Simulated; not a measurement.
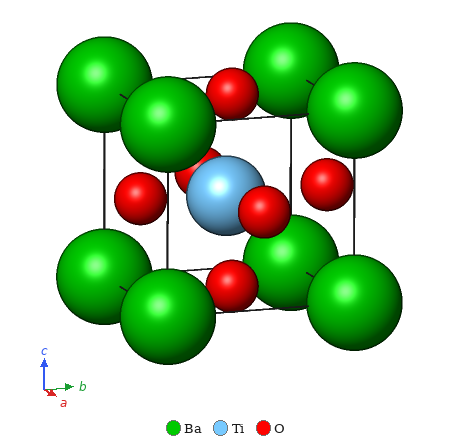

The crystal in a spheres-only representation, seen slightly off an axis. The parallelepiped is the simulation cell.

Input used:
```yaml
crystal:
  lattice:
    - [4.05007317, 0.0, 0.0]
    - [0.01138059, 4.05005294, 0.0]
    - [0.01138059, 0.01135024, 4.05004282]
  atoms:
    - { symbol: Ba, position: [0.0, 0.0, 0.0] }
    - { symbol: Ti, position: [0.4872, 0.4872, 0.4872] }
    - { symbol: O, position: [0.5109, 0.5109, 0.0193] }
    - { symbol: O, position: [0.0193, 0.5109, 0.5109] }
    - { symbol: O, position: [0.5109, 0.0193, 0.5109] }
  symmetry: { tolerance: 0.0003 }
kpoints:
  mp_grid: { grid: [2, 2, 2], shift: [0, 0, 0] }
magnetization:
  spin_polarized: false
scf:
  occupations: { method: fermi_dirac }
hamiltonian:
  pseudopotentials: { kind: paw }
  xc: hse06
basis:
  ecutwfc: 420
  fft_grid_basis: typed
output:
  forces: true
  stress: true
  eigenvalues: true
  bader: true
  populations: true
  elf: true
  write_potential: true
  volumetric_format: npy
  dos:
    e_range: [-12, 8]
    de: 0.05
    projected: { site_lists: { Ba: [Ba], O: [O], Ti: [Ti] } }
    method: { smearing: { sigma: 0.1, scheme: gaussian } }
```

The calculation used DFT, PAW plane waves, HSE06, with a plane-wave cutoff of 420 eV, k-grid 2×2×2, Fermi-Dirac smearing of 0.1 eV, no spin polarisation.

What are the atomic charges by Bader's partition?

Answer. Ba +1.61 e; Ti +2.41 e; O -1.34 e.

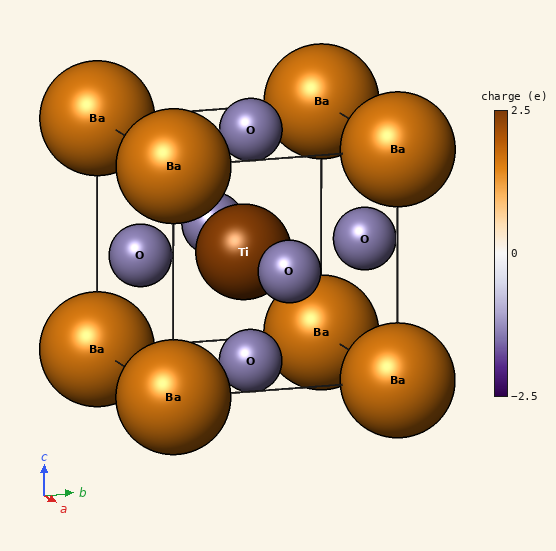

The atoms coloured by those charges.

Shown is a structure as deposited in the Crystallography Open Database, scaled to 103.5 % of the listed volume, as it stood before any relaxation. An electronic-structure calculation with the program was run on it.

At this level of theory the cell isn't at rest (stretched, at -5 GPa and force components up to 1.4 eV/Å), so its distances can differ from those at equilibrium, the more so the softer the solid.

Cost: the run behind this (5 atoms in its input) needed 30 s of wall time on 2 threads (processor not recorded). The program was a development build.
